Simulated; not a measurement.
Consider this structure.

```xyz
4
Lattice="-2.7650 0.0000 0.0000 0.0000 2.7650 4.0040 0.0000 2.7650 -4.0040" Properties=species:S:1:pos:R:3 pbc="T T T"
Ti    0.0000    0.0000    0.0000
Ti    0.0000    2.7650    0.0000
Al   -1.1390    4.3553    1.6179
Al   -1.1390    1.5903    1.6179
```

Characterise the structure given above.

It has the composition TiAl. Apart from translations it has no symmetry (space group P1). Atoms per cell: 4 (2 Ti, 2 Al).

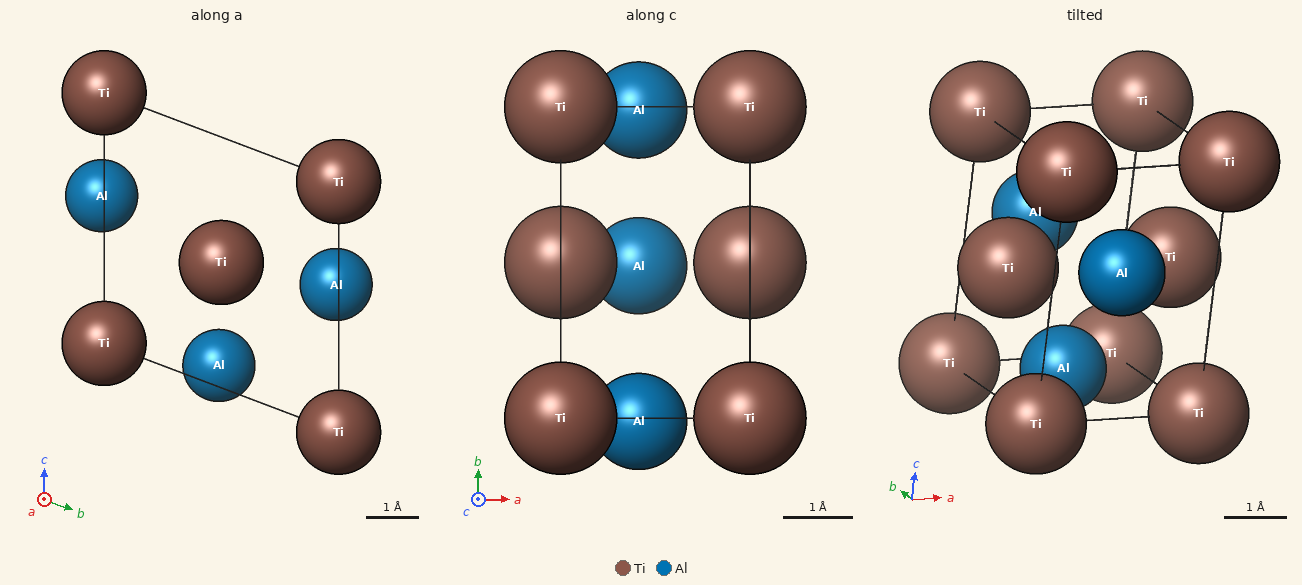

We look at a spheres-only model of the crystal along the a axis, along the c axis and slightly off an axis. The frame is the unit cell; atoms at its boundary are shown with their periodic copies.

The starting point was a structure as deposited in the Crystallography Open Database. The cell was then strained or its atoms displaced on purpose. It went into a calculation with the program.

At this level of theory the cell isn't at rest (compressed, at 11 GPa and force components up to 3.3 eV/Å), so its distances can differ from those at equilibrium, the more so the softer the solid.

Run time: the LDA single point behind this (4 atoms in its input) took 25 s on one thread of Intel Xeon 6975P-C (Granite Rapids), with a peak memory of 0.72 GiB. The host was shared with other jobs. The program was a development build.
